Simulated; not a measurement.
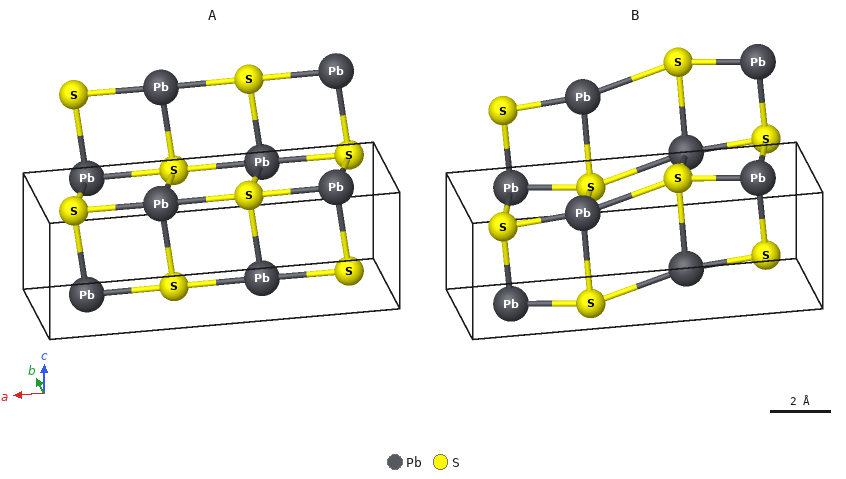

Two geometries of a crystal of PbS (set up in Pnma), drawn at one scale. One is the start of a relaxation, the other its converged end. A ball-and-stick model of the cell of the calculation, repeated 1 × 1 × 2 with one cell outlined, seen from a free direction.

Computed with an electronic-structure code, DFT, r2SCAN, plane-wave PAW, default files, scalar-relativistic. Set-up: plane-wave cutoff 500 eV; k-point mesh 3 × 8 × 8; occupations fermi dirac; smearing width 0.01 eV; no spin polarisation; atoms relaxed in a fixed cell; force threshold 0.02 eV/Å; at most 60 steps.

> Which of the two is the end point?

Structure A is the relaxed one. The largest moves, 0.64 Å, are those of S atoms. By element the largest moves are S 0.64 Å, Pb 0.35 Å. The cell stays as it was. Near-neighbour distances that change, for instance: Pb–S 3.416 → 3.020 Å, Pb–S 2.750 → 2.994 Å, Pb–S 3.188 → 2.993 Å, Pb–S 2.843 → 3.017 Å. Among the angles between lasting bonds that change: Pb–S–Pb 97.0° → 89.9°, Pb–S–Pb 96.0° → 88.9°, S–Pb–S 96.0° → 88.9°. The space group stays Pnma (No. 62). Over 9 accepted moves (11 points after the start) the energy falls by 10.4 meV per atom. Largest force component: 0.022 eV/Å at the start, 0.011 eV/Å at the end. The line search rejected the trial step at point 2 of the run, counted from 0. 1 step only repeated the SCF at the same geometry. The forces were under the threshold at step 3 (counted from 0), but the run went on from there.

Run time: the run behind this (8 atoms in its input) needed 28 min (wall time) on one thread of Arm Neoverse N1, with a peak memory of 1.3 GiB. The command was `dft run input.yaml --threads 1 --pin off --max-ram 3072MiB --backend cpu --events-out ev --progress --plain --runs-dir out`. The host was shared with other jobs. The program was a development build.
